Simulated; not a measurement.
Start from this file.

Space group Pnma (No. 62). a = 11.194 Å, b = 3.880 Å, c = 4.534 Å, α = 90.00°, β = 90.00°, γ = 90.00°
```json
{"atom": "Ge", "site": "4c", "symmetry": ".m.", "x": "0.1267", "y": "0.2500", "z": "0.1207"}
{"atom": "Se", "site": "4c", "symmetry": ".m.", "x": "0.8526", "y": "0.2500", "z": "0.4993"}
```

Q: What does this file describe?

A: Its composition is GeSe. Its lattice is primitive orthorhombic, its space group Pnma (No. 62). The cell has 8 atoms, namely 4 Ge, 4 Se. About every Ge there are three Se in a trigonal pyramidal arrangement at 2.59 to 2.60 Å. The coordination shell of Se holds three Ge in a trigonal pyramidal arrangement at 2.59 to 2.60 Å. The contacts within bonding distance build GeSe layers parallel to (100).

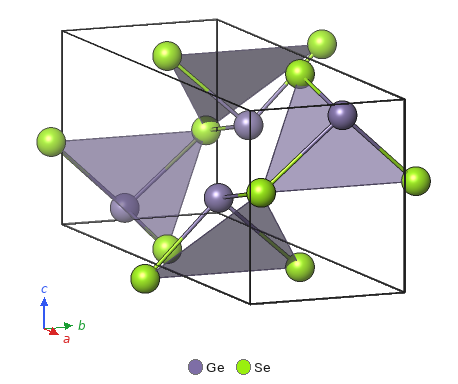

The figure gives a polyhedral picture of the atoms, viewed slightly off an axis. Lines trace the edges of the conventional unit cell. A few atoms beyond the faces are included.

The model was built from a structure listed in the Materials Project. Earlier steps of the study, as a rule a relaxation of our own, may have changed the cell and positions, so they can lie some per cent off the listed ones. It went into a calculation with the program.

Run time: a run of the calculation behind this (8 atoms in its input) took 74 s (wall time) on 4 threads of Arm Neoverse V1, with a peak memory of 0.98 GiB. The command was `dft run input.yaml --threads 4 --pin off --max-ram 10240MiB --backend cpu --events-out ev --progress --plain --runs-dir out`. The host was shared with other jobs. The program was a development build.
